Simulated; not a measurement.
```xyz
4
Lattice="3.2350 -3.2350 0.0000 3.2350 3.2350 0.0000 0.0000 0.0000 6.3406" Properties=species:S:1:pos:R:3 pbc="T T T"
Bi    0.0000    0.0000    0.0000
Bi    3.2350    0.0000    3.1703
Te    3.2350    0.0000    0.0000
Te    0.0000    0.0000    3.1703
```

Space group I4/mmm.

All numbers below come from Kohn-Sham DFT of a periodic cell, PBE, built-in PAW.

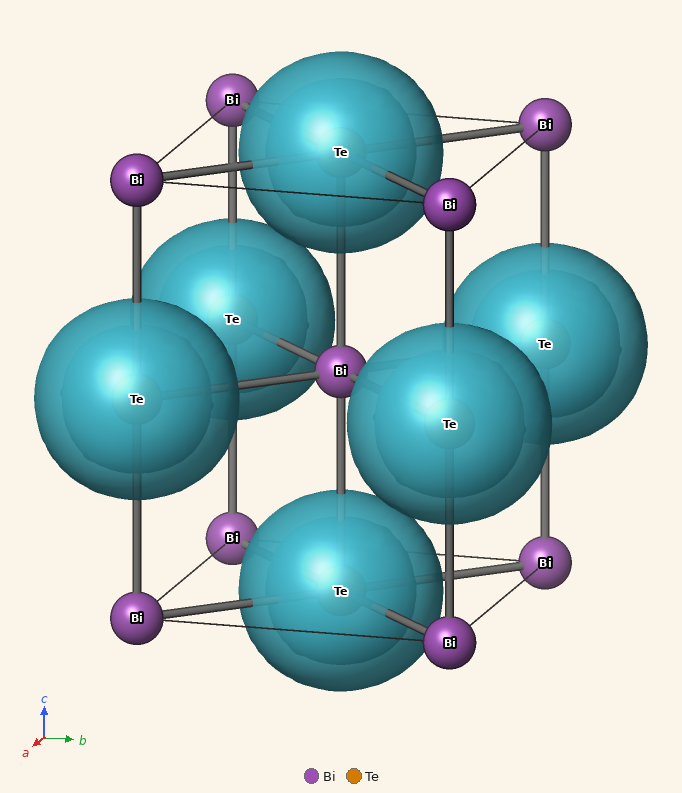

BiTe. Isosurface of the electron localisation function at 0.55 (cyan), seen slightly off an axis. Core shells and regions of very low density are left out. Sticks mark near contacts.

### Describe the localisation domains.

The ELF exceeds this value in two regions wrapped around Te (the valence shell of each), counted in one cell of 4 atoms. Regions shared between cells count once.

Values along some short contacts:
Bi–Te (3.17 Å): the ELF peaks at about 0.60 in the valence shell of Te, 1.3 Å from its nucleus, and drops to about 0.35 between the two atoms. Bi–Te (3.23 Å): the ELF peaks at about 0.60 in the valence shell of Te, 1.3 Å from its nucleus, and drops to about 0.40 between the two atoms.

The PBE single point behind this (2 atoms in its input) took 2.6 s (wall time) on 2 threads of Arm Neoverse V1, with a peak memory of 0.37 GiB. The command was `dft run input.yaml --threads 2 --pin off --max-ram 5632MiB --backend cpu --events-out ev --progress --plain --runs-dir out`. The host was shared, and the program was a development build.
